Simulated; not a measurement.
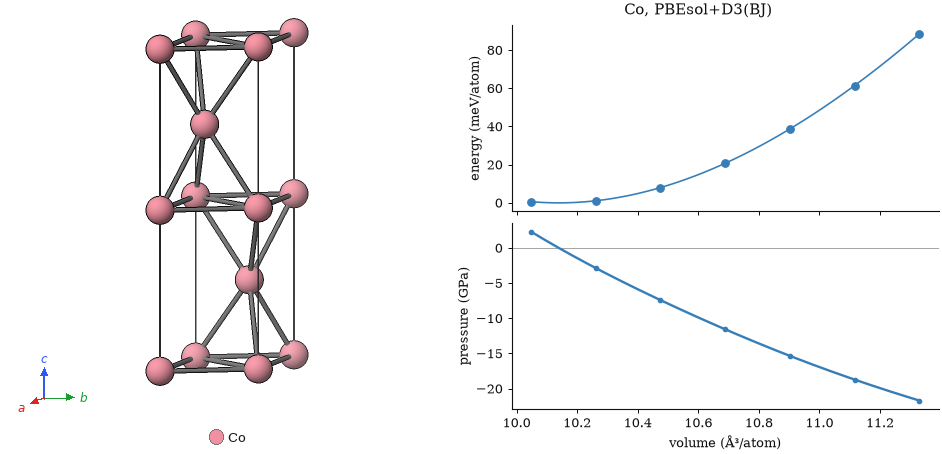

**Figure.** Energy and pressure against volume for Co, space group P6_3/mmc (No. 194). The conventional cell is drawn beside the plot.

A third-order Birch–Murnaghan fit gives V0 = 10.14 Å³/atom, B0 = 243 GPa and B′ = 3.9. The energy rises from 0.64 meV/atom at volume 10.05 Å³/atom to 88.44 meV/atom at 11.33 Å³/atom. The pressure falls from 2.32 GPa at volume 10.05 Å³/atom to −21.69 GPa at 11.33 Å³/atom, and changes sign near 10.14 Å³/atom.

Method: plane-wave DFT, collinear spins; energies at scaled volumes of the given cell, shape and fractions fixed, counted from the fit's minimum, third-order Birch-Murnaghan fit. Level: PBEsol with D3(BJ), collinear spin.

k mesh 12×12×4; occupations Fermi–Dirac; smearing width 0.05 eV; potentials built-in PAW; wave cutoff 420 eV; density cutoff 1680 eV.

Cell as given: a = 2.471 Å, b = 2.471 Å, c = 8.088 Å, α = 90.00°, β = 90.00°, γ = 120.00°; 4 atoms.

Note: the atomic fractions, and in a volume scan the shape, are frozen while scaling, which makes layered, chain and framework solids too stiff.

Run time: the PBEsol+D3(BJ) equation of state behind this (4 atoms in its input) needed 2.2 min of wall time on 2 threads of Arm Neoverse N1. The host was shared, so the time is rough. The program was a development build.
